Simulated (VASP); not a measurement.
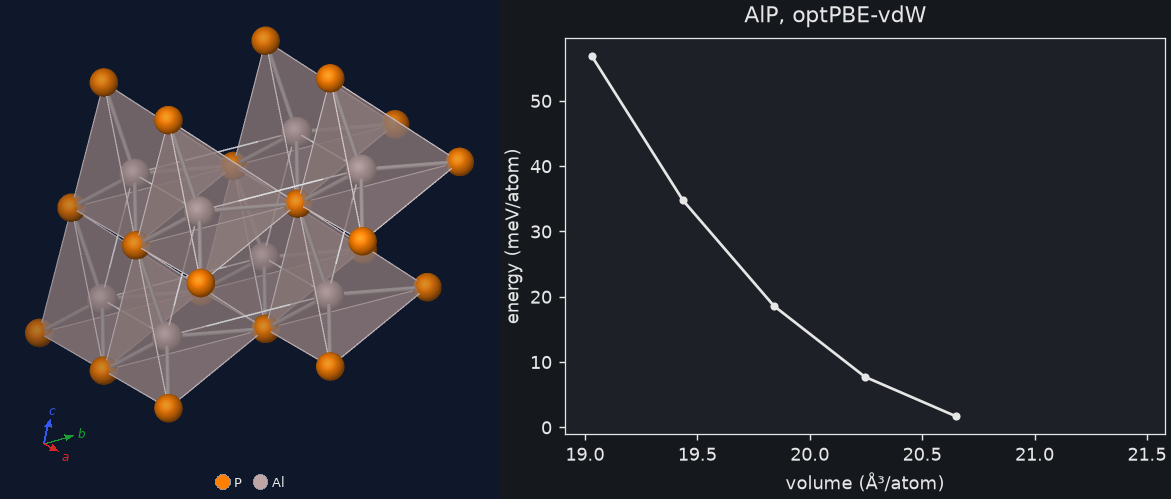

The picture above shows the energy against volume for AlP, space group P1 (No. 1). The conventional cell is drawn beside the plot.

Structure:
```cif
data_structure
_symmetry_space_group_name_H-M 'P 1'
_symmetry_Int_Tables_number 1
_cell_length_a 3.8544
_cell_length_b 3.8544
_cell_length_c 3.8544
_cell_angle_alpha 60.000
_cell_angle_beta 60.000
_cell_angle_gamma 60.000
_cell_volume 40.49
loop_
_atom_site_label
_atom_site_type_symbol
_atom_site_fract_x
_atom_site_fract_y
_atom_site_fract_z
_atom_site_occupancy
P1 P 0.76755 0.74862 0.73092 1
Al1 Al 0.00388 0.99124 0.99849 1
```

Method: plane-wave DFT, collinear spins; energies at scaled volumes of the given cell, shape and fractions fixed, counted from the fit's minimum, third-order Birch-Murnaghan fit (VASP 6.6.1). Level: optPBE-vdW, collinear spin.

```csv
setting,value
k mesh,8×8×8
occupations,Gaussian
smearing width,0.05 eV
potentials,"VASP PAW PBE potentials, recommended, release 54"
wave cutoff,520 eV
```

The points at volume 21.06 Å³/atom and 21.46 Å³/atom are left out of the plot. What values does the calculation give there?

| volume (Å³/atom) | energy (meV/atom) |
| --- | --- |
| 21.06 | 0.02 |
| 21.46 | 2.29 |

Keep in mind: the atomic fractions, and in a volume scan the shape, are frozen while scaling, which makes layered, chain and framework solids too stiff.

Time and hardware: the optPBE-vdW equation of state behind this (2 atoms in its input) took 21 min (wall time) on one MPI rank of Intel Xeon Platinum 8488C (Sapphire Rapids). The host was shared, so the time is rough.
